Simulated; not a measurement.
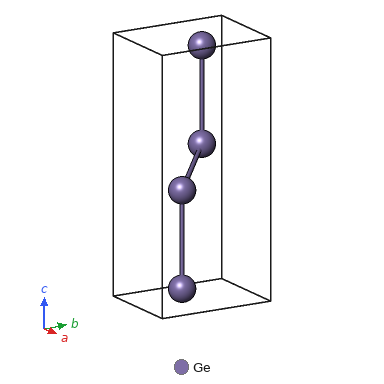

System: Ge, space group P6_3/mmc (No. 194). The picture shows the cell.

Starting cell:
```yaml
crystal:
  lattice:
    - [3.99565, 0.00000, 0.00000]
    - [-1.99782, 3.46033, 0.00000]
    - [0.00000, 0.00000, 6.60271]
  atoms:
    - { symbol: Ge, position: [0.66667, 0.33333, 0.06298] }
    - { symbol: Ge, position: [0.33333, 0.66667, 0.56298] }
    - { symbol: Ge, position: [0.66667, 0.33333, 0.43702] }
    - { symbol: Ge, position: [0.33333, 0.66667, 0.93702] }
```

Computed with an electronic-structure code: one atom of a crystal moved along a line, all else fixed, by plane-wave density functional theory with PAW datasets, free energies less that of the undisturbed cell; scalar-relativistic. Level: r2SCAN, no spin polarisation.

```tsv
setting	value
wave cutoff	500 eV
k mesh	12×12×6
occupations	Gaussian
smearing width	0.03 eV
k shift	(0, 0, 0) (mesh steps)
start	relaxed
moved atom	1
direction	(0, 0, 1) (Cartesian unit vector)
```

Describe the result: the energy change and force along the direction (sum over moved atoms) against displacement. The displacement takes the values −0.60, −0.30, 0.00, 0.45 Å.

The energy rises on both sides of the starting structure, which is therefore the lowest of these points. The energy change is 1.31 eV/cell at displacement −0.60 Å and 1.87 eV/cell at 0.45 Å; the lowest computed point is at displacement 0.00 Å (0.00 eV/cell), and no other minimum shows among the points. The force along the direction (sum over moved atoms) falls from 2.8 eV/Å at displacement −0.60 Å to −10.0 eV/Å at 0.45 Å, and changes sign near 0.00 Å.

```json
{"displacement (Å)": "-0.60", "energy change (eV/cell)": "1.31", "force along the direction (sum over moved atoms) (eV/Å)": "2.8"}
{"displacement (Å)": "-0.30", "energy change (eV/cell)": "0.45", "force along the direction (sum over moved atoms) (eV/Å)": "2.6"}
{"displacement (Å)": "0.00", "energy change (eV/cell)": "0.00", "force along the direction (sum over moved atoms) (eV/Å)": "0.0"}
{"displacement (Å)": "0.45", "energy change (eV/cell)": "1.87", "force along the direction (sum over moved atoms) (eV/Å)": "-10.0"}
```

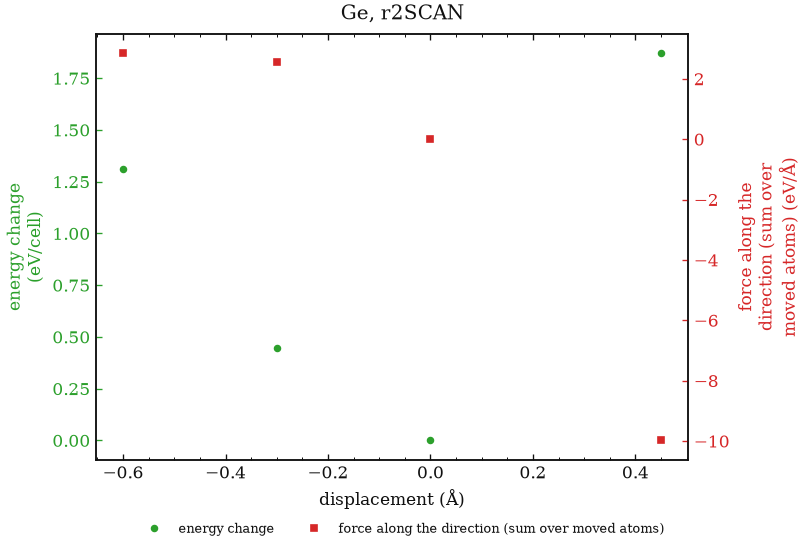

Limits of the calculation: narrow smearing for a metal.

Cost: 4 of the runs behind this (r2SCAN single point; inputs of 4 atoms) needed 38 to 75 s of wall time each, on one thread of Arm Neoverse V1. Launch command: `dft run input.yaml --threads 1 --pin off --max-ram 2560MiB --backend cpu --events-out ev --progress --plain --runs-dir out`. The hosts were shared with other jobs. The program was a development build.
